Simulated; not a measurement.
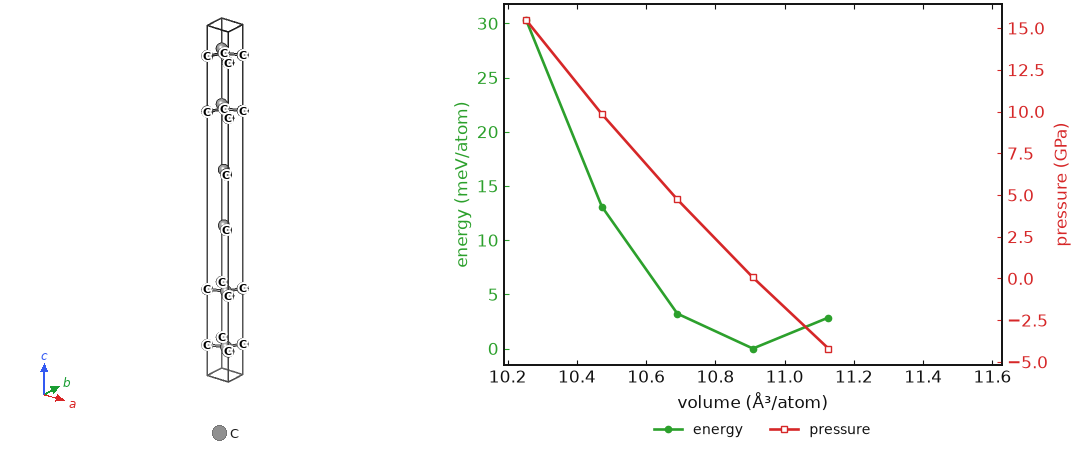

The picture above shows the energy and pressure against volume for C, space group R-3m (No. 166). The conventional cell is drawn beside the plot.

Starting cell:
```xyz
4
Lattice="1.2332 0.7120 8.2826 -1.2332 0.7120 8.2826 0.0000 -1.4240 8.2826" Properties=species:S:1:pos:R:3 pbc="T T T"
C     0.0000    0.0000    2.1661
C     0.0000    0.0000   18.7315
C     0.0000    0.0000    6.1163
C     0.0000    0.0000   22.6818
```

Computed with an electronic-structure code: all-electron LAPW DFT, no spin polarisation; energies at scaled volumes of the given cell, shape and fractions fixed, counted from the fit's minimum, third-order Birch-Murnaghan fit. Level: PBE.

- k mesh: 12×12×12
- occupations: Fermi–Dirac
- smearing width: 0.05 eV
- potentials: all electron LAPW, scalar relativistic
- program settings: basis error eV/atom 0.001

The points at volume 11.34 Å³/atom and 11.56 Å³/atom are left out of the plot. What values does the calculation give there?

```tsv
volume (Å³/atom)	energy (meV/atom)	pressure (GPa)
11.34	11.27	-8.09
11.56	24.74	-11.65
```

Caveats: the atomic fractions, and in a volume scan the shape, are frozen while scaling, which makes layered, chain and framework solids too stiff.

The PBE equation of state behind this (4 atoms in its input) needed 4.8 min of wall time on 2 threads of Arm Neoverse V1. The host was shared, so the time is rough. The program was a development build.
